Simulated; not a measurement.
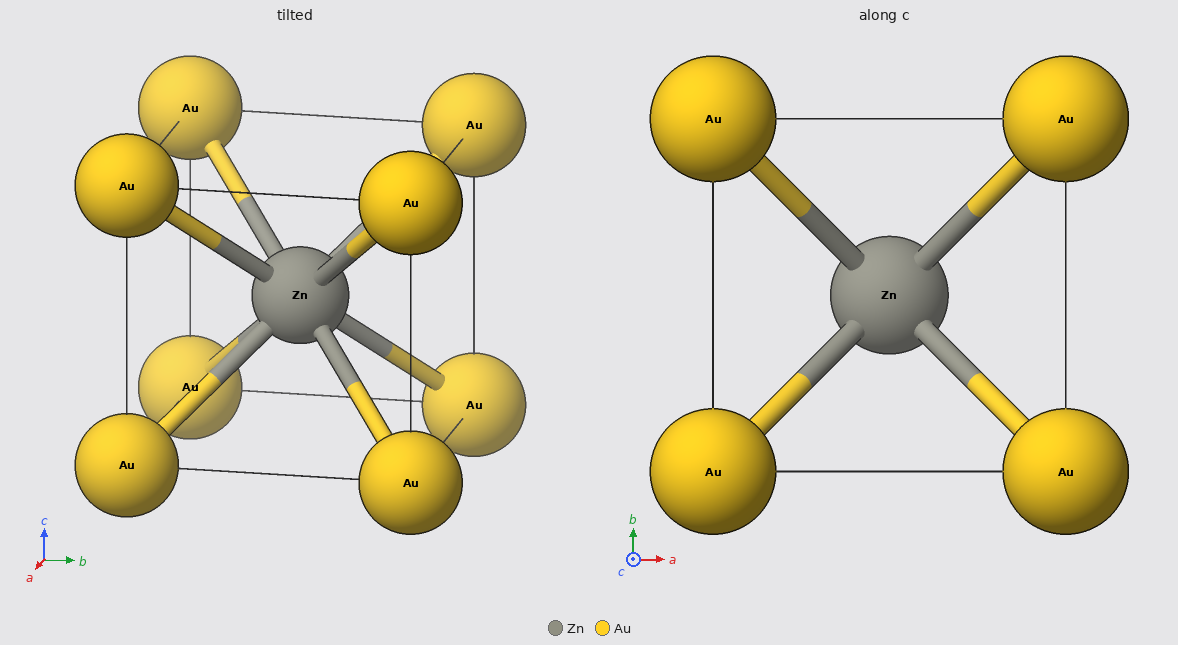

An orthographic ball-and-stick view of the structure, slightly off an axis and along the c axis. The edges of the conventional unit cell are marked. Cell: a = 3.19 Å, b = 3.19 Å, c = 3.19 Å, α = 90.00°, β = 90.00°, γ = 90.00°.

Provenance: a structure as deposited in the Crystallography Open Database. Earlier steps of the study may have refined or changed the cell and positions. The program was used for an electronic-structure calculation on it.

### Summary of the structure:

Chemical formula ZnAu. The atoms follow space group Pm-3m (No. 221); the Bravais lattice is primitive cubic. The arrangement is known as caesium chloride (CsCl, B2) type. One cell contains 1 Zn, 1 Au, 2 atoms in all. Each Zn atom is coordinated by eight Au in a cubic arrangement at about 2.8 Å. The neighbours of Au are eight Zn in a cubic arrangement at about 2.8 Å. The bonds build a three-dimensional framework.

The calculation used DFT PBE, scalar-relativistic, plane waves, PAW, with a cutoff energy of 420 eV, 14×14×14 k-mesh, Gaussian smearing of 0.1 eV, no spin polarisation.

### Is it conducting or gapped at this level?

A metal: bands cross the Fermi level.

### What are the atomic charges by Bader's partition?

Zn +0.58 e; Au -0.58 e.

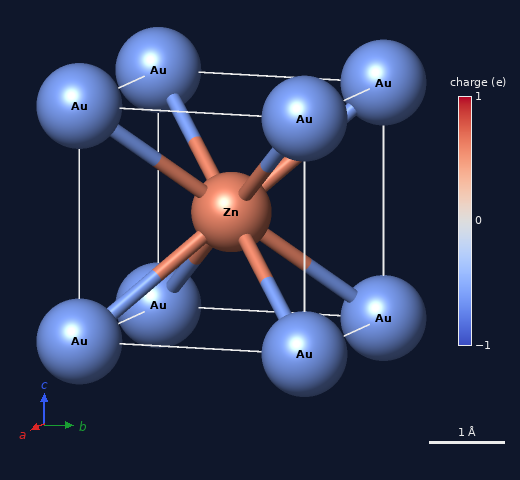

The atoms coloured by those charges. The run's cell of 2 atoms is drawn.

### Is the structure in equilibrium?

Yes. All forces vanish to within 0.01 eV/Å. The pressure is 0.0 GPa, close to zero.

Timing: a run of the PBE single point behind this (2 atoms in its input) needed 25 s (wall time) on one thread of Arm Neoverse V1. The command was `dft run input.yaml --threads 1 --pin off --max-ram 2560MiB --backend cpu --events-out ev --progress --plain --runs-dir out`. The host was shared, so the time is rough. The program was a development build.
